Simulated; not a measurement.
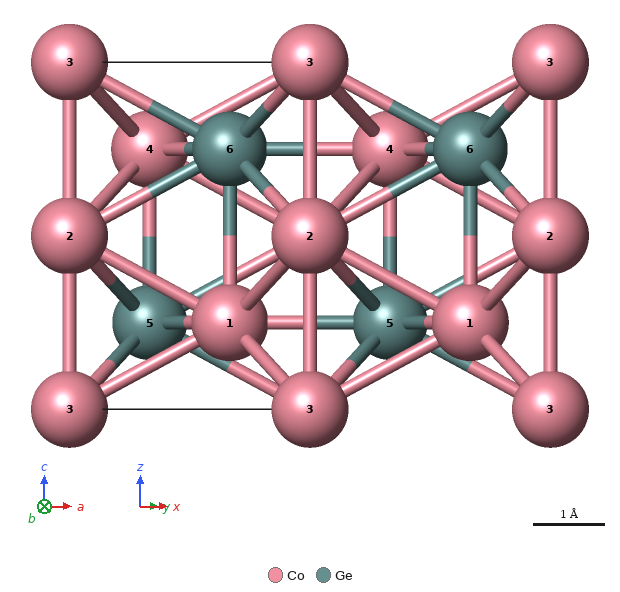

Energy scan for crystalline Co2Ge (P6_3/mmc), in which the ratio of the cell's length along z to its lengths across, counted as 1 for the reference, is changed at fixed volume (a c/a path), with the atoms kept at their fractional coordinates. x, y and z are the Cartesian axes of the input. The picture shows the reference cell. A ball-and-stick model of the cell of the calculation, repeated 2 × 2 × 1 with one cell outlined, seen along the b axis.

The calculation used an electronic-structure code, DFT PBEsol, scalar-relativistic, plane waves, PAW. (plane-wave cutoff 420 eV; k-point mesh 18 × 18 × 12; occupations gaussian; smearing width 0.15 eV; no spin polarisation). Energies (free energies at the smearing named) are counted from the relaxed crystal.

```
CELL_PARAMETERS angstrom
3.94742 0.00000 0.00000
-1.97371 3.41856 0.00000
0.00000 0.00000 4.93151
ATOMIC_POSITIONS crystal
Co 0.66667 0.33333 0.25000
Co 0.00000 0.00000 0.50000
Co 0.00000 0.00000 0.00000
Co 0.33333 0.66667 0.75000
Ge 0.33333 0.66667 0.25000
Ge 0.66667 0.33333 0.75000
```

Question: What energies does the calculation give (the relative ratio: 0.85, 0.92, 0.96, 1.00, 1.10, 1.20)?

Answer:
```
axial ratio over its reference value  ΔE (meV/atom)
                                0.85          217.3
                                0.92           55.6
                                0.96           13.1
                                1.00            0.0
                                1.10           65.0
                                1.20          219.7
```

The lowest computed point lies at the relative ratio 1.00 (0.0 meV/atom). The end points stand at 217.3 meV/atom (0.85) and 219.7 meV/atom (1.20). The distortion keeps the space group P6_3/mmc. At the relative ratio 1.20 the cell of the drawing goes a 3.947 → 3.715 Å, b 3.947 → 3.715 Å, c 4.932 → 5.569 Å.

The computed profile:

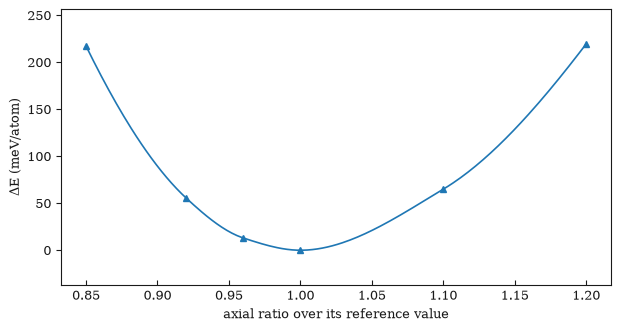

Cost: 6 of the runs behind this (PBEsol single point; inputs of 6 atoms) took 24 to 27 s of wall time each (median 26 s), on one thread of Intel Xeon 6975P-C (Granite Rapids). Launch command: `dft run input.yaml --threads 1 --pin off --max-ram 2560MiB --backend cpu --events-out ev --progress --plain --runs-dir out`. The hosts were shared, so the times are rough. The program was a development build.
